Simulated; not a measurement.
Geometry relaxation, with input and output: WN₂ (part 1 of 2)

WN₂ (P-6m2, 3 atoms in the cell), computed with DFT LDA, scalar-relativistic, plane waves, PAW, PAW set soft_1, no spin polarisation.

The structure derives from a Materials Project entry. Figures and captions count atoms from 1; the log counts them from 0 in places.

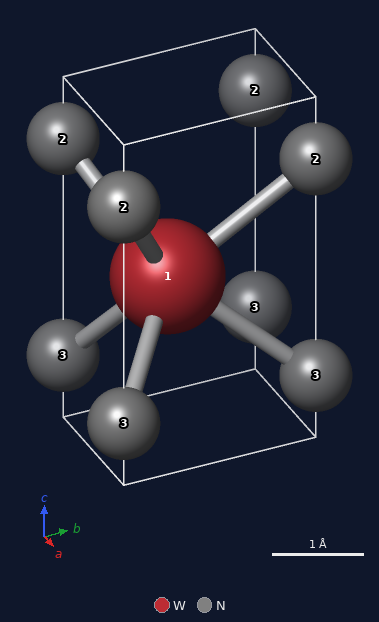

Fig. 1: The structure as given in the input (ball-and-stick view of the cell of the calculation, seen slightly off an axis; atoms are numbered from 1 in the order of the input). An atom can appear more than once, as a periodic image.

## Input file
```yaml
crystal:
  lattice:
    - [2.9164117219, 0.0, 0.0]
    - [-1.4582058609, 2.525686639, 0.0]
    - [0.0, 0.0, 3.90110873]
  atoms:
    - { symbol: W, position: [0.66666667, 0.33333333, 0.5] }
    - { symbol: "N", position: [0.0, 0.0, 0.81824904] }
    - { symbol: "N", position: [0.0, 0.0, 0.18175096] }
basis:
  ecutwfc: 520.0
kpoints:
  mp_grid: { grid: [9, 9, 6] }
hamiltonian:
  xc: lda
  pseudopotentials: { kind: paw, paw: { folder: soft_1 } }
scf:
  occupations: { method: gaussian, width: 0.1 }
output:
  forces: true
  stress: true
  eigenvalues: true
relax:
  adjacent_minimum: "off"
  f_tol: 0.05
  max_steps: 80
  cell: { stress_tol: 0.5 }
```

Run as:
```bash
dft run input.yaml --threads 2 --pin off --max-ram 4096MiB --backend cpu --events-out ev --progress --plain --runs-dir out
```

## Output
```
Warning: [file] the record states the generating functional pbe (its physics header spells it `PBE`), which answers neither for hamiltonian.xc's functional nor for the lda family's — results may be inconsistent (PPs are generated against a specific XC)
Warning: [file] the record states the generating functional pbe (its physics header spells it `PBE`), which answers neither for hamiltonian.xc's functional nor for the lda family's — results may be inconsistent (PPs are generated against a specific XC)
Engine: dft, aarch64-unknown-linux-gnu
Pseudopotentials: kind: paw
Pseudopotential: W, paw, valence charge 14, recommended cutoff 420 eV (normal), [file]
Pseudopotential: N, paw, valence charge 5, recommended cutoff 420 eV (normal), [file]
Functional definition: SPW92
  exchange = slater_x
  correlation = pw_c
Crystal: 3 atoms, lattice volume = 28.735 Å³
Basis set: ecut = 520 eV, 759 PW (Γ)
Bands: 16, of which v1, the nominal top of the filled ones, is band 12 counted from 1 (11 counted from 0)
Symmetry: 12 space group operations
Space group: P-6m2 (ITA 187), of the structure as read, at distance tolerance 3.1e-5 Å
k-points: 48 of 486 (time reversal used)
Non-local potential: W, projectors of the file, l = 0: 3, l = 1: 2, l = 2: 2, l = 3: 1
Non-local potential: N, projectors of the file, l = 0: 2, l = 1: 2, l = 2: 1
PAW form: soft (Blöchl's): semilocal exchange-correlation on the pseudo side does not see the compensation charge
PAW frozen core: W, regenerated for the run's functional, and the local potential with it (the file was generated under x = pbe(κ = 0.804, μ = 0.2195149727645171), c = pbe(β = 0.06672455060314922))
PAW frozen core: N, regenerated for the run's functional, and the local potential with it (the file was generated under x = pbe(κ = 0.804, μ = 0.2195149727645171), c = pbe(β = 0.06672455060314922))
PAW one-centre angular grid: W, 590 points (default); XC on 64 Gauss nodes
PAW one-centre angular grid: N, 110 points (default); XC on 64 Gauss nodes
Initial density: superposition of atomic densities (chi_scale 0.1, normalization cell, long waves kept (reshape's long-wave potential 0.00 eV rms))
Initial wavefunctions: pseudopotential atomic-orbital guess
Functional: x = slater, c = lda
SCF iter   1: F=—  HF=-10880.749360 eV  |F-HF|=—  |Δ(HF+E_count)|=         —  Δρ=9.90e-2  dr2=2.07e0  ethr=3.10e-3  ⟨swp⟩=5.8  Hψ=3535  notcnv=0
preconditioner: auto → none  [insulator: Δε(μ)=1.386 eV  Ē_g=12.014 eV  σ=0.100 eV  W_gap=1.00  n_scr=8 (ndim 8)  ℏωp=27.7 eV  f_vac=0.000  D(μ)=0.00/eV (n_scr^D=0)  ε∞_Penn≈6.3]
SCF iter   2: F=—  HF=-10880.046804 eV  |F-HF|=—  |Δ(HF+E_count)|=   7.03e-1  Δρ=3.43e-2  dr2=1.84e-1  ethr=3.10e-3  ⟨swp⟩=2.0  Hψ=1638  notcnv=0
SCF iter   3: F=—  HF=-10880.008048 eV  |F-HF|=—  |Δ(HF+E_count)|=   3.88e-2  Δρ=1.02e-2  dr2=1.40e-2  ethr=7.65e-4  ⟨swp⟩=2.0  Hψ=976  notcnv=0
SCF iter   4: F=—  HF=-10880.005911 eV  |F-HF|=—  |Δ(HF+E_count)|=   2.14e-3  Δρ=1.05e-3  dr2=1.44e-4  ethr=5.85e-5  ⟨swp⟩=1.5  Hψ=875  notcnv=0
SCF iter   5: F=—  HF=-10880.005907 eV  |F-HF|=—  |Δ(HF+E_count)|=   3.88e-6  Δρ=1.52e-4  dr2=3.05e-6  ethr=6.01e-7  ⟨swp⟩=2.4  Hψ=1217  notcnv=0
SCF iter   6: F=—  HF=-10880.005911 eV  |F-HF|=—  |Δ(HF+E_count)|=   4.48e-6  Δρ=2.85e-5  dr2=6.90e-8  ethr=4.17e-10  ⟨swp⟩=4.4  Hψ=3838  notcnv=0
SCF iter   7: F=-10880.005911 eV  HF=-10880.005911 eV  |F-HF|=4.40e-10  |Δ(HF+E_count)|=   7.43e-9  Δρ=2.97e-6  dr2=1.08e-9  ethr=2.88e-10  ⟨swp⟩=2.8  Hψ=2746  notcnv=0
SCF 1 converged in 7 iterations: F = -10880.005911 eV  dr2 = 1.08e-9
  greatest PAW one-centre occupation: 0.999 electrons in one spin orbital (limit 2), on the W atom at site 0 (counted from 0), in its partial waves of l = 0
relax step   1: F+E_penalty+E_count = -10880.00591149 eV  Δ(F+E_penalty+E_count) = +0.000e0 eV  max|allowed force component| = 9.824e-2 eV/Å  Δτ_max = 0.0000 Å  P = -12.781 GPa  Ω = 28.735 Å³  (7 SCF iters, dr2 threshold 1.00e-7 eV, accepted)
Crystal: 3 atoms, lattice volume = 27.463 Å³
Basis set: ecut = 520 eV, 735 PW (Γ)
Initial density: handed on by an earlier stage of this run
Initial wavefunctions: those handed on with the density
iter 1 solved again at ethr=5.99e-5 eV; its pass at ethr=3.10e-3 eV (dr2=1.44e-2 eV) is discarded
SCF iter   1: F=—  HF=-10880.042060 eV  |F-HF|=—  |Δ(HF+E_count)|=         —  Δρ=7.04e-3  dr2=1.43e-2  ethr=5.99e-5  ⟨swp⟩=1.0  Hψ=5766  notcnv=0
preconditioner: auto → none  [insulator: Δε(μ)=1.306 eV  Ē_g=12.238 eV  σ=0.100 eV  W_gap=1.00  n_scr=8 (ndim 8)  ℏωp=28.3 eV  f_vac=0.000  D(μ)=0.00/eV (n_scr^D=0)  ε∞_Penn≈6.4]
SCF iter   2: F=—  HF=-10880.036519 eV  |F-HF|=—  |Δ(HF+E_count)|=   5.54e-3  Δρ=1.83e-3  dr2=5.67e-4  ethr=5.98e-5  ⟨swp⟩=2.0  Hψ=1128  notcnv=0
SCF iter   3: F=—  HF=-10880.036455 eV  |F-HF|=—  |Δ(HF+E_count)|=   6.40e-5  Δρ=6.20e-4  dr2=4.83e-5  ethr=2.36e-6  ⟨swp⟩=2.6  Hψ=1220  notcnv=0
SCF iter   4: F=—  HF=-10880.036458 eV  |F-HF|=—  |Δ(HF+E_count)|=   2.69e-6  Δρ=7.35e-5  dr2=5.76e-7  ethr=2.01e-7  ⟨swp⟩=1.6  Hψ=945  notcnv=0
iter 5 did not close the SCF: its close was put off for the readings that it lacked (scf_convergence_deferred on its scf_iter line)
SCF iter   5: F=-10880.036458 eV  HF=-10880.036458 eV  |F-HF|=7.92e-9  |Δ(HF+E_count)|=   2.39e-7  Δρ=1.18e-5  dr2=1.97e-8  ethr=2.40e-9  ⟨swp⟩=2.1  Hψ=1250  notcnv=0
SCF iter   6: F=-10880.036458 eV  HF=-10880.036458 eV  |F-HF|=1.42e-10  |Δ(HF+E_count)|=   1.22e-9  Δρ=1.07e-6  dr2=2.05e-10  ethr=8.21e-11  ⟨swp⟩=2.0  Hψ=2505  notcnv=0
SCF 2 converged in 6 iterations: F = -10880.036458 eV  dr2 = 2.05e-10
relax step   2: F+E_penalty+E_count = -10880.03645809 eV  Δ(F+E_penalty+E_count) = -3.055e-2 eV  max|allowed force component| = 3.497e-1 eV/Å  Δτ_max = 0.0036 Å  P = +3.268 GPa  Ω = 27.463 Å³  energy of the carried Pulay correction = +1.144e-4 eV  (6 SCF iters, dr2 threshold 3.00e-7 eV, accepted)
Crystal: 3 atoms, lattice volume = 27.767 Å³
iter 1 solved again at ethr=5.09e-6 eV; its pass at ethr=3.10e-3 eV (dr2=1.22e-3 eV) is discarded
SCF iter   1: F=—  HF=-10880.046210 eV  |F-HF|=—  |Δ(HF+E_count)|=         —  Δρ=2.15e-3  dr2=1.19e-3  ethr=5.09e-6  ⟨swp⟩=1.6  Hψ=5208  notcnv=0
preconditioner: auto → none  [insulator: Δε(μ)=1.299 eV  Ē_g=12.178 eV  σ=0.100 eV  W_gap=1.00  n_scr=8 (ndim 8)  ℏωp=28.2 eV  f_vac=0.001  D(μ)=0.00/eV (n_scr^D=0)  ε∞_Penn≈6.4]
SCF iter   2: F=—  HF=-10880.045869 eV  |F-HF|=—  |Δ(HF+E_count)|=   3.40e-4  Δρ=9.19e-4  dr2=9.43e-5  ethr=4.97e-6  ⟨swp⟩=2.0  Hψ=1075  notcnv=0
SCF iter   3: F=—  HF=-10880.045857 eV  |F-HF|=—  |Δ(HF+E_count)|=   1.26e-5  Δρ=2.76e-4  dr2=6.19e-6  ethr=3.93e-7  ⟨swp⟩=2.1  Hψ=1132  notcnv=0
iter 4 did not close the SCF: its close was put off for the readings that it lacked (scf_convergence_deferred on its scf_iter line)
SCF iter   4: F=-10880.045857 eV  HF=-10880.045857 eV  |F-HF|=1.68e-8  |Δ(HF+E_count)|=   1.45e-7  Δρ=2.80e-5  dr2=4.66e-8  ethr=2.58e-8  ⟨swp⟩=2.3  Hψ=1137  notcnv=0
iter 5 did not close the SCF: its close was put off for the readings that it lacked (scf_convergence_deferred on its scf_iter line)
SCF iter   5: F=-10880.045857 eV  HF=-10880.045857 eV  |F-HF|=2.13e-10  |Δ(HF+E_count)|=   2.31e-8  Δρ=4.15e-6  dr2=1.36e-9  ethr=1.94e-10  ⟨swp⟩=2.2  Hψ=1320  notcnv=0
SCF iter   6: F=-10880.045857 eV  HF=-10880.045857 eV  |F-HF|=3.64e-12  |Δ(HF+E_count)|=  3.40e-10  Δρ=3.91e-7  dr2=1.34e-11  ethr=5.66e-12  ⟨swp⟩=1.1  Hψ=2093  notcnv=0
SCF 3 converged in 6 iterations: F = -10880.045857 eV  dr2 = 1.34e-11
relax step   3: F+E_penalty+E_count = -10880.04585686 eV  Δ(F+E_penalty+E_count) = -9.399e-3 eV  max|allowed force component| = 1.789e-1 eV/Å  Δτ_max = 0.0021 Å  P = +0.045 GPa  Ω = 27.767 Å³  energy of the carried Pulay correction = +8.653e-5 eV  (6 SCF iters, dr2 threshold 3.00e-7 eV, accepted)
Crystal: 3 atoms, lattice volume = 27.762 Å³
iter 1 solved again at ethr=7.43e-8 eV; its pass at ethr=3.10e-3 eV (dr2=1.78e-5 eV) is discarded
SCF iter   1: F=—  HF=-10880.046366 eV  |F-HF|=—  |Δ(HF+E_count)|=         —  Δρ=4.61e-4  dr2=2.58e-5  ethr=7.43e-8  ⟨swp⟩=2.9  Hψ=5027  notcnv=0
preconditioner: auto → none  [insulator: Δε(μ)=1.294 eV  Ē_g=12.167 eV  σ=0.100 eV  W_gap=1.00  n_scr=8 (ndim 8)  ℏωp=28.2 eV  f_vac=0.000  D(μ)=0.00/eV (n_scr^D=0)  ε∞_Penn≈6.4]
SCF iter   2: F=—  HF=-10880.046359 eV  |F-HF|=—  |Δ(HF+E_count)|=   7.78e-6  Δρ=1.86e-4  dr2=2.85e-6  ethr=7.43e-8  ⟨swp⟩=2.0  Hψ=1093  notcnv=0
iter 3 did not close the SCF: its close was put off for the readings that it lacked (scf_convergence_deferred on its scf_iter line)
SCF iter   3: F=-10880.046358 eV  HF=-10880.046358 eV  |F-HF|=9.50e-9  |Δ(HF+E_count)|=   3.50e-7  Δρ=3.26e-5  dr2=6.10e-8  ethr=1.19e-8  ⟨swp⟩=2.0  Hψ=1088  notcnv=0
iter 4 did not close the SCF: its close was put off for the readings that it lacked (scf_convergence_deferred on its scf_iter line)
SCF iter   4: F=-10880.046358 eV  HF=-10880.046358 eV  |F-HF|=2.47e-10  |Δ(HF+E_count)|=   2.21e-8  Δρ=1.60e-6  dr2=3.98e-10  ethr=2.54e-10  ⟨swp⟩=2.4  Hψ=1149  notcnv=0
iter 5 did not close the SCF: its close was put off for the readings that it lacked (scf_convergence_deferred on its scf_iter line)
SCF iter   5: F=-10880.046358 eV  HF=-10880.046358 eV  |F-HF|=5.46e-12  |Δ(HF+E_count)|=  8.19e-11  Δρ=3.22e-7  dr2=1.37e-11  ethr=1.66e-12  ⟨swp⟩=2.0  Hψ=1228  notcnv=0
SCF iter   6: F=-10880.046358 eV  HF=-10880.046358 eV  |F-HF|=0.00e0  |Δ(HF+E_count)|=  5.46e-12  Δρ=7.83e-8  dr2=7.52e-13  ethr=1.00e-12  ⟨swp⟩=1.0  Hψ=1728  notcnv=0
SCF 4 converged in 6 iterations: F = -10880.046358 eV  dr2 = 7.52e-13
relax step   4: F+E_penalty+E_count = -10880.04635829 eV  Δ(F+E_penalty+E_count) = -5.014e-4 eV  max|allowed force component| = 1.077e-1 eV/Å  Δτ_max = 0.0017 Å  P = -0.127 GPa  Ω = 27.762 Å³  energy of the carried Pulay correction = +8.701e-5 eV  (6 SCF iters, dr2 threshold 3.00e-7 eV, accepted)
Crystal: 3 atoms, lattice volume = 27.746 Å³
iter 1 solved again at ethr=1.87e-7 eV; its pass at ethr=3.10e-3 eV (dr2=4.50e-5 eV) is discarded
SCF iter   1: F=—  HF=-10880.046564 eV  |F-HF|=—  |Δ(HF+E_count)|=         —  Δρ=5.70e-4  dr2=5.15e-5  ethr=1.87e-7  ⟨swp⟩=2.1  Hψ=4581  notcnv=0
preconditioner: auto → none  [insulator: Δε(μ)=1.261 eV  Ē_g=12.174 eV  σ=0.100 eV  W_gap=1.00  n_scr=8 (ndim 8)  ℏωp=28.2 eV  f_vac=0.000  D(μ)=0.00/eV (n_scr^D=0)  ε∞_Penn≈6.4]
SCF iter   2: F=—  HF=-10880.046550 eV  |F-HF|=—  |Δ(HF+E_count)|=   1.35e-5  Δρ=2.06e-4  dr2=5.03e-6  ethr=1.87e-7  ⟨swp⟩=2.1  Hψ=1104  notcnv=0
iter 3 did not close the SCF: its close was put off for the readings that it lacked (scf_convergence_deferred on its scf_iter line)
SCF iter   3: F=-10880.046550 eV  HF=-10880.046550 eV  |F-HF|=4.19e-8  |Δ(HF+E_count)|=   6.33e-7  Δρ=3.62e-5  dr2=6.91e-8  ethr=2.09e-8  ⟨swp⟩=2.0  Hψ=1124  notcnv=0
iter 4 did not close the SCF: its close was put off for the readings that it lacked (scf_convergence_deferred on its scf_iter line)
SCF iter   4: F=-10880.046550 eV  HF=-10880.046550 eV  |F-HF|=3.17e-10  |Δ(HF+E_count)|=   4.59e-8  Δρ=4.00e-6  dr2=1.70e-9  ethr=2.88e-10  ⟨swp⟩=2.0  Hψ=1093  notcnv=0
iter 5 did not close the SCF: its close was put off for the readings that it lacked (scf_convergence_deferred on its scf_iter line)
SCF iter   5: F=-10880.046550 eV  HF=-10880.046550 eV  |F-HF|=2.36e-11  |Δ(HF+E_count)|=  2.27e-10  Δρ=6.39e-7  dr2=5.28e-11  ethr=7.08e-12  ⟨swp⟩=2.0  Hψ=1114  notcnv=0
SCF iter   6: F=-10880.046550 eV  HF=-10880.046550 eV  |F-HF|=1.27e-11  |Δ(HF+E_count)|=  7.28e-12  Δρ=1.19e-7  dr2=2.58e-12  ethr=1.00e-12  ⟨swp⟩=1.0  Hψ=1969  notcnv=0
SCF 5 converged in 6 iterations: F = -10880.046550 eV  dr2 = 2.58e-12
```

Timing: the LDA cell relaxation behind this (3 atoms in its input) took 9.8 s of wall time on 2 threads of Arm Neoverse V1, with a peak memory of 0.33 GiB. The host was shared with other jobs. The program was a development build.
